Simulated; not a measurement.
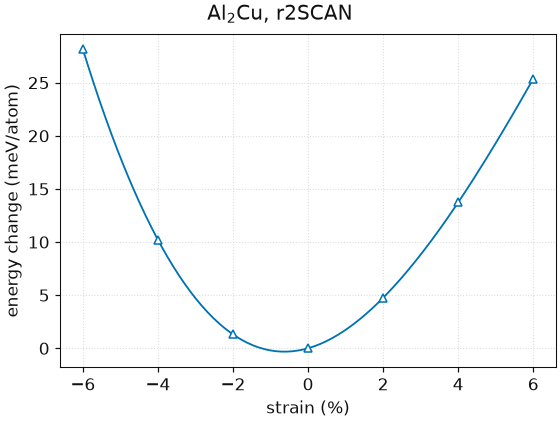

Energy change against strain for Al₂Cu, space group Fm-3m (No. 225).

The energy rises on both sides of the starting structure, which is therefore the lowest of these points. The energy change is 28.12 meV/atom at strain −6 % and 25.36 meV/atom at 6 %; the lowest computed point is at strain 0 % (0.00 meV/atom), in a single well. The solid is metallic at every point.

Calculation: energy, stress and cell of a relaxed crystal along a series of strains, atoms and what the cell freedom names relaxed within the symmetry; plane waves with PAW datasets, Γ-centred k mesh; energies extrapolated to zero smearing. Level: r2SCAN, no spin polarisation.

| setting | value |
| --- | --- |
| wave cutoff | 500 eV |
| k mesh | 10×10×6 |
| occupations | Gaussian |
| smearing width | 0.1 eV |
| strain kind | uniaxial along c |
| cell freedom | lengths a and b free, angles held |

Cell as given: a = 4.055 Å, b = 4.055 Å, c = 5.734 Å, α = 90.00°, β = 90.00°, γ = 90.00°; 6 atoms.

Limits of the calculation: given cell holds a small stress on this mesh.

Wall times with 6 atoms in the input: r2SCAN single point, 27 s on one thread of Intel Xeon at 2.7 GHz; r2SCAN cell relaxation (6 runs), 2.5 to 4.2 min each on one thread of AMD EPYC (Zen 3). Each time covers all that its run computed. The hosts were shared, so the times are rough. The program was a development build.
